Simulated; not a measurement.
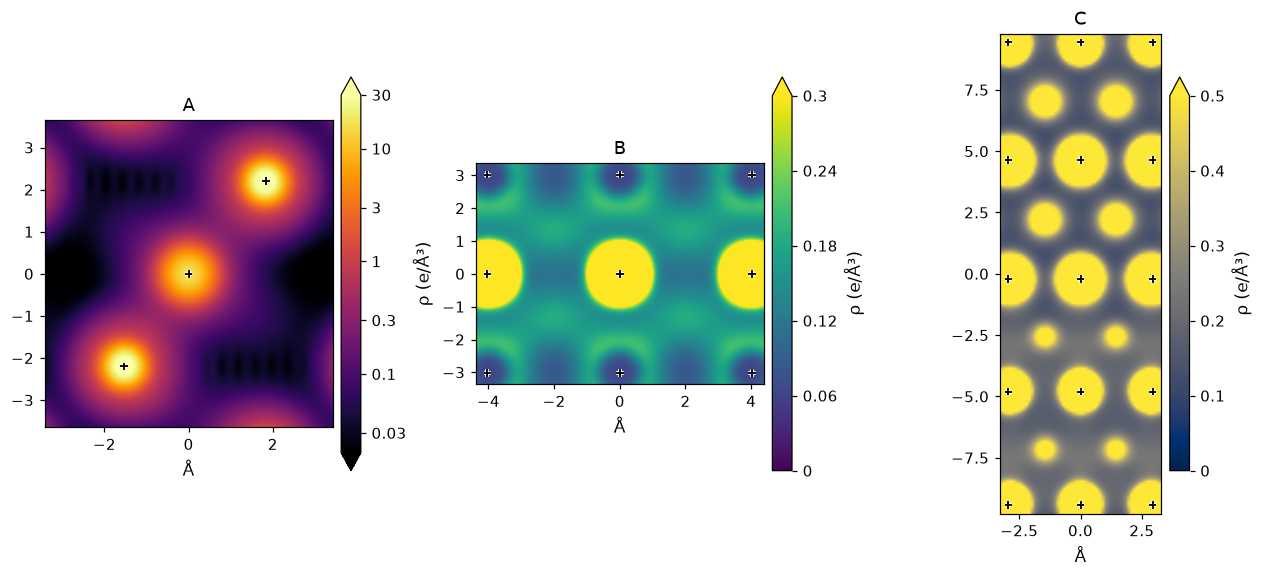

The valence charge density (pseudo) of 3 systems, each on a plane through atoms (crosses mark nuclei in the plane).

All numbers below come from DFT PBE, scalar-relativistic, plane waves, PAW.

System 1: TiAg (interface cell), the (100) plane of the calculation cell. Computed without spin polarisation.

System 2: SnSe2, the (110) plane of the conventional cell. Space group P3m1; changed on purpose from its base cell (atom 2 (Se) moved by (+0.000, +0.300) A along x and z); not relaxed (largest force 1.9 eV/Å).

```
CELL_PARAMETERS angstrom
3.81100 0.00000 0.00000
-1.90550 3.30042 0.00000
0.00000 0.00000 6.13700
ATOMIC_POSITIONS crystal
Sn 0.00000 0.00000 0.00000
Se 0.33333 0.66667 0.29888
Se 0.66667 0.33333 0.75000
```

System 3: ScAl3, the (11̄0) plane of the conventional cell. Space group P4/mmm; a structure from a database of computed crystals, not necessarily the ambient phase; changed on purpose from its base cell (biaxial strain in the a-b plane, c and atoms relaxed: +4.0 %); computed pressure about −4 GPa in this cell.

Which map belongs to which system?

Panel A is system 2, SnSe2: the plane holds Sn and Se. Sn–Se (2.68 Å): ρ is about 0.41 e/Å³ halfway. Panel B is system 3, ScAl3: the plane holds Sc and Al. Sc–Al (3.02 Å): ρ is about 0.15 e/Å³ halfway. Panel C is system 1, TiAg: the plane holds Ti and Ag. Ag–Ag (2.94 Å): ρ is about 0.2 e/Å³ halfway.

Wall times: PBE single point (3 atoms), 11 s; PBE cell relaxation (2 runs, 4 to 8 atoms), 26 to 65 s each. They ran on one thread of Intel Xeon 6975P-C (Granite Rapids). Launch command: `dft run input.yaml --threads 1 --pin off --max-ram 2560MiB --backend cpu --events-out ev --progress --plain --runs-dir out`. This isn't a like-for-like benchmark. The hosts were shared, and the program was a development build.
